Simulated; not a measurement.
## Al3Ru2: 6 runs along one coordinate

System: Al3Ru2 (I4/mmm, 5 atoms in the cell).
Method: Kohn-Sham DFT of a periodic cell, PBEsol, built-in PAW, no spin polarisation.

The 6 runs differ only in the geometry, by a strain of the cell at fixed fractional positions. Against run 4, the strain is εzz = η. The structure derives from a Materials Project entry.

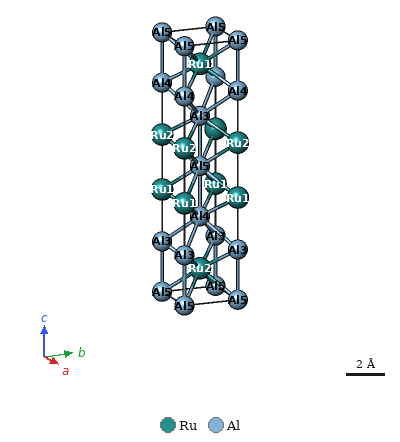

Figure 1. The structure of run 4 (ball-and-stick view of the cell 2 times as large as that of the calculation, set on its symmetry axes, seen slightly off an axis; atoms are numbered from 1 in the order of the input). An atom can appear more than once, as a periodic image.

### Input of run 4
```yaml
crystal:
  lattice:
    - [-1.538900875, 1.538900875, 7.14310203]
    - [1.538900875, -1.538900875, 7.14310203]
    - [1.538900875, 1.538900875, -7.14310203]
  atoms:
    - { symbol: Ru, position: [0.39413143, 0.39413143, 0.0] }
    - { symbol: Ru, position: [0.60586857, 0.60586857, 0.0] }
    - { symbol: Al, position: [0.19381538, 0.19381538, 0.0] }
    - { symbol: Al, position: [0.80618462, 0.80618462, 0.0] }
    - { symbol: Al, position: [0.0, 0.0, 0.0] }
hamiltonian:
  xc: pbesol
  pseudopotentials: { kind: paw }
kpoints:
  mp_grid: { grid: [10, 10, 10] }
scf:
  occupations: { method: fermi_dirac, width: 0.05 }
output:
  forces: true
  stress: true
  eigenvalues: true
```

Command:
```bash
dft run input.yaml --threads 2 --pin off --max-ram 5632MiB --backend cpu --events-out ev --progress --plain --runs-dir out
```

Run 3 differs from it as follows:
```diff
-    - [-1.538900875, 1.538900875, 7.14310203]
-    - [1.538900875, -1.538900875, 7.14310203]
-    - [1.538900875, 1.538900875, -7.14310203]
+    - [-1.538900875, 1.538900875, 7.0716710097]
+    - [1.538900875, -1.538900875, 7.0716710097]
+    - [1.538900875, 1.538900875, -7.0716710097]
```

### Results, with one run withheld

| run | strain parameter η (%) | free energy per atom, from the lowest run given (meV) | pressure (GPa) |
| --- | --- | --- | --- |
| 1 | −4.0000 | 20.79 | 7.71 |
| 2 | −2.0000 | 3.84 | 3.09 |
| 3 | −1.0000 | ? | ? |
| 4 | 0.0000 | 0.00 | −0.96 |
| 5 | 2.0000 | 7.29 | −4.50 |
| 6 | 4.0000 | 23.97 | −7.62 |

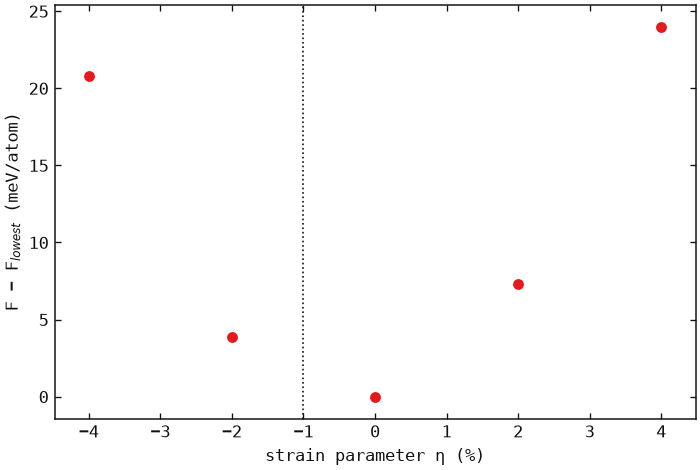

Figure 2. Free energy per atom of the runs given; the dotted line marks run 3.

Estimate the energy of run 3 from the others.

A cubic polynomial in the coordinate, fitted to the 5 runs given, misses them by at most 0.02 meV per atom. With x = η − 0.0000, it reads F = −0.020571 + 1.0175 x + 1.3998 x² − 0.03875 x³ (meV per atom). At run 3 it gives 0.40 meV per atom, and the run itself gives 0.41. The fit has its minimum at η = −0.3581 %.

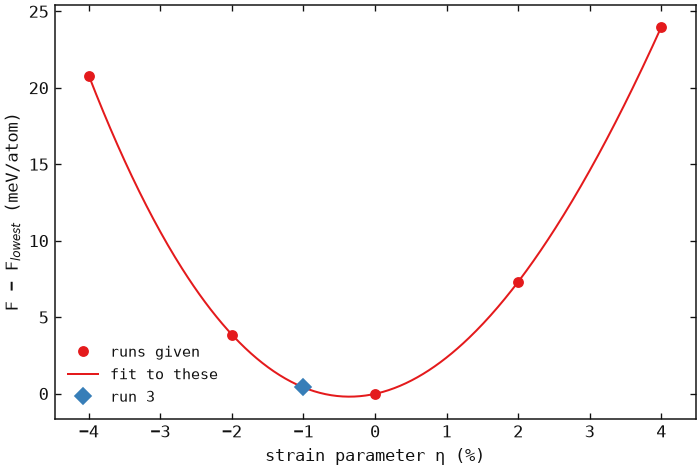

Figure 3. The fit and the withheld run.

### Output, shortened to warnings, some set-up lines, iterations and results (run 3)
```
Basis set: ecut = 420 eV, 1315 PW (Γ), FFT grids on a1+a3, a2+a3, a3, exchange–correlation on 48×48×100 points (8 copies of the dense FFT grid, shifted against one another)
Symmetry: 16 space group operations
k-points: 102 of 1000
Initial density: superposition of atomic densities (neutral atoms: chi_scale 0, normalization atom), corrected by the library's trained network
[...]
SCF iter   1: F=—  HF=-13210.004271 eV  |F-HF|=—  |Δ(HF+E_count)|=         —  Δρ=4.28e-3  dr2=2.09e-2  ethr=1.77e-3  ⟨swp⟩=6.8  Hψ=12610  notcnv=0
SCF iter   2: F=—  HF=-13210.001320 eV  |F-HF|=—  |Δ(HF+E_count)|=   2.95e-3  Δρ=2.33e-3  dr2=7.66e-3  ethr=5.09e-5  ⟨swp⟩=1.0  Hψ=3469  notcnv=0  defer=2
SCF iter   3: F=—  HF=-13209.999777 eV  |F-HF|=—  |Δ(HF+E_count)|=   1.54e-3  Δρ=3.99e-4  dr2=1.62e-4  ethr=1.87e-5  ⟨swp⟩=2.0  Hψ=3510  notcnv=0  defer=2
SCF iter   4: F=—  HF=-13209.999734 eV  |F-HF|=—  |Δ(HF+E_count)|=   4.31e-5  Δρ=1.01e-4  dr2=1.16e-5  ethr=3.94e-7  ⟨swp⟩=2.1  Hψ=4295  notcnv=0  defer=2
SCF iter   5: F=—  HF=-13209.999705 eV  |F-HF|=—  |Δ(HF+E_count)|=   2.90e-5  Δρ=2.94e-5  dr2=9.38e-7  ethr=2.83e-8  ⟨swp⟩=2.4  Hψ=3970  notcnv=0  defer=2
SCF iter   6: F=-13209.999705 eV  HF=-13209.999705 eV  |F-HF|=1.97e-8  |Δ(HF+E_count)|=   2.78e-7  Δρ=7.97e-6  dr2=3.27e-8  ethr=2.44e-10  ⟨swp⟩=7.2  Hψ=12044  notcnv=0
SCF 1 converged in 6 iterations: F = -13209.999705 eV  dr2 = 3.27e-8
SCF converged after 6 iterations
Free energy (F): -13209.999705 eV
Harris-Foulkes:  -13209.999705 eV  (|F-HF|=1.97e-8)
Internal energy: -13209.985958 eV  (E = F + TS)
E sigma→0 (E₀):  -13209.992832 eV
Entropy (-TS):   -0.013747 eV (-2.749 meV/atom)
Fermi energy:    14.833829 eV
--- Per-component energies (eV) ---
  E_band       = -262.365128
  E_kinetic    = 1113.161999
  E_local      = -4063.175774  (includes V_loc(G=0)·N_el)
  E_nonlocal   = 723.173813
  E_hartree    = 1497.913621
  E_xc         = -502.833689
  E_vxc        = -572.218410  (∫ρ·V_xc dr)
  E_paw        = -8165.704381  (= ΣΔE_a)
  E_vpaw       = -459.128067  (= ΣTr[D̂ρ^β])
  E_aug_tail   = -0.000382  (compensation charges beyond the density's cutoff)
  E_ewald      = -3813.085174
  E_core_change = 0.564009  (= ΣΔE_core)
  E_smearing   = -0.013747  (= −TS)
  E_closure    = -0.000000  (closes the sum)
  Σ components = -13209.999705   (vs F -13209.999705, Δ=0.00e0)
--- Forces (eV/Å), atoms counted from 1 ---
  atom   1  Ru     0.00000000     0.00000000    -0.00624283
  atom   2  Ru     0.00000000     0.00000000     0.00624283
  atom   3  Al    -0.00000000    -0.00000000     0.06380772
  atom   4  Al     0.00000000    -0.00000000    -0.06380772
  atom   5  Al    -0.00000000     0.00000000     0.00000000
  max |Σ_I F_I| component: 1.39e-17 eV/Å
--- Stress (GPa, compression-positive) ---
        0.387012      -0.000000       0.000000
       -0.000000       0.387012       0.000000
        0.000000      -0.000000       2.221884
  P = ⅓ Tr σ = 0.9986 GPa (9.986 kbar)
```

Timing: 6 timed runs behind this (PBEsol single point; inputs of 5 atoms) took 4.6 to 5.1 s of wall time each (median 4.7 s), on 2 threads of Arm Neoverse V1. The hosts were shared, and the program was a development build.
